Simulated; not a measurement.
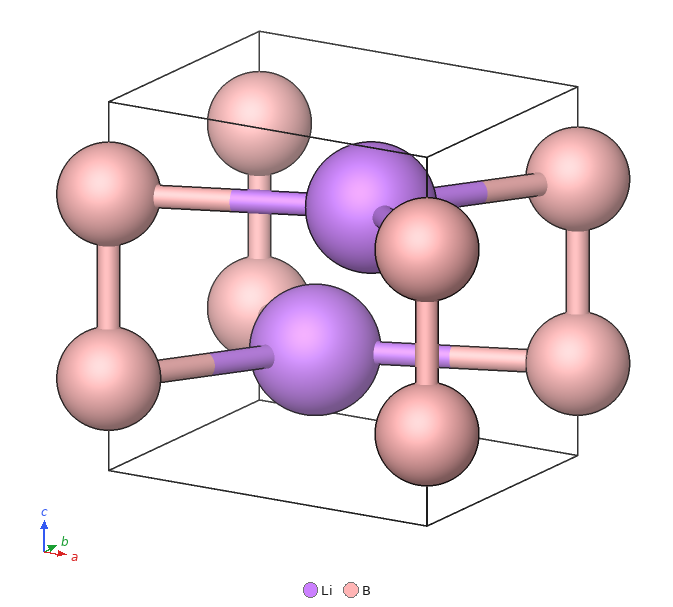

A ball-and-stick rendering, viewed slightly off an axis. One conventional unit cell is framed, with atoms on its boundary repeated.

In words:

The material is LiB. Space group P6_3/mmc (No. 194), lattice primitive hexagonal. Cell content 2 Li, 2 B; Z = 2. Counting contacts within bonding distance, the coordination numbers are Li 3 and B 5.

The structure was taken from a structure listed in the Materials Project. A relaxation with DFT PBEsol, scalar-relativistic, plane waves, PAW gave the geometry drawn.

Run time: a run of the PBEsol cell relaxation behind this (4 atoms in its input) took 18 s on one thread of Arm Neoverse V1, with a peak memory of 0.36 GiB. The host was shared, and the program was a development build.
